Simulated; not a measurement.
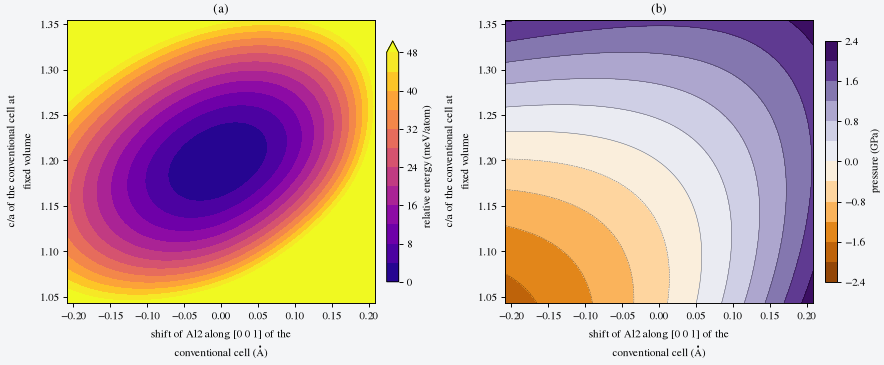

BaAlGeH (P3m1, No. 156; 4 atoms in the cell). 
- The energy is mapped over a free internal coordinate and the cell.
- The first coordinate is: shift of Al2 along [0 0 1] of the conventional cell, Cartesian (0 0 1), its symmetry partners moved as symmetry demands (measured in the relaxed cell); the second: c/a of the conventional cell at fixed volume.
- Nothing is relaxed (all other coordinates fixed).
- The grid has 5 × 5 points.
- Points are written as (first, second).
- Energies: meV/atom, counted from the lowest grid point.
- These are results of DFT PBE, scalar-relativistic, plane waves, PAW, not measurements. Settings: cutoff 520 eV, k-mesh 9×9×6 in the order of the run's cell vectors, gaussian smearing 0.05 eV, no spin polarisation.

Panel (a) is the energy and panel (b) the computed pressure on the same grid.

Drawn: filled contours, one colour for all values above the top of the scale. Between grid points the surface is interpolated.

How does the pressure vary over the map, and what is it at the lowest grid point?

It runs from −1.77 GPa at (−0.209 Å, 1.043) to 2.28 GPa at (0.209 Å, 1.043). At the lowest grid point, (0.000 Å, 1.199), it is 0.00 GPa.

```csv
"second ↓, first →",−0.209,−0.104,0.000,0.104,0.209
1.355,2.05,1.81,1.69,1.78,2.17
1.277,0.69,0.62,0.72,1.08,1.77
1.199,−0.43,−0.33,0.00,0.62,1.62
1.121,−1.26,−0.98,−0.42,0.46,1.77
1.043,−1.77,−1.29,−0.51,0.65,2.28
```

Cost: the run behind this (4 atoms in its input) took 5.8 min (wall time) on one thread of Arm Neoverse V2. Launch command: `dft run input.yaml --threads 1 --pin off --max-ram 2048MiB --backend cpu --events-out ev --progress --plain --runs-dir out`. The host was shared, and the program was a development build.
